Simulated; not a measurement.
Consider Te2W.

```
Te W
1.0
     3.49990    0.00000    0.00000
    -1.74995    3.03100    0.00000
     0.00000    0.00000   13.74281
Te W
4 2
Direct
  0.33333 0.66667 0.88284
  0.66667 0.33333 0.11716
  0.66667 0.33333 0.38284
  0.33333 0.66667 0.61716
  0.33333 0.66667 0.25000
  0.66667 0.33333 0.75000
```

Space group P6₃/mmc; a structure from a database of computed crystals, not necessarily the ambient phase; started from the database structure prototype, which need not be the ambient phase.

Computed with an electronic-structure code, DFT, PBE-D3(BJ), plane waves, PAW.

**What will maps of the valence pseudo-density and electron localisation function show?**

Te–W (2.72 Å): the density is about 0.47 e/Å³ at the midpoint; the ELF is about 0.60 at the midpoint.

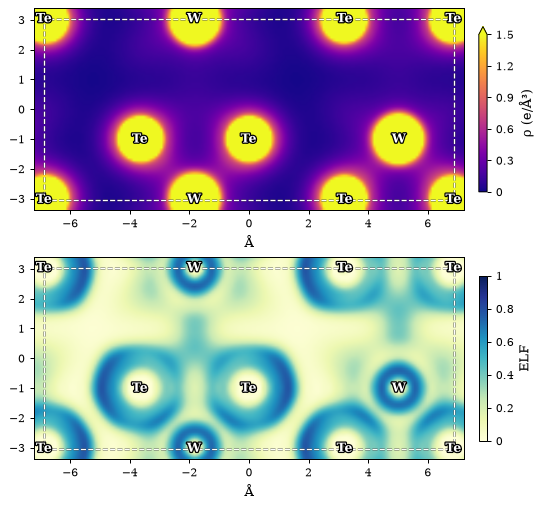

Computed valence pseudo-density and electron localisation function on the (110) plane of the conventional cell, in this order. 

Core electrons are frozen (PAW), and the valence fields are smoothed inside the atomic spheres.

Timing: the PBE-D3(BJ) relaxation behind this (6 atoms in its input) took 47 s (wall time) on 2 threads of AMD EPYC 7R13 (Zen 3), with a peak memory of 0.75 GiB. The host was shared, and the program was a development build.
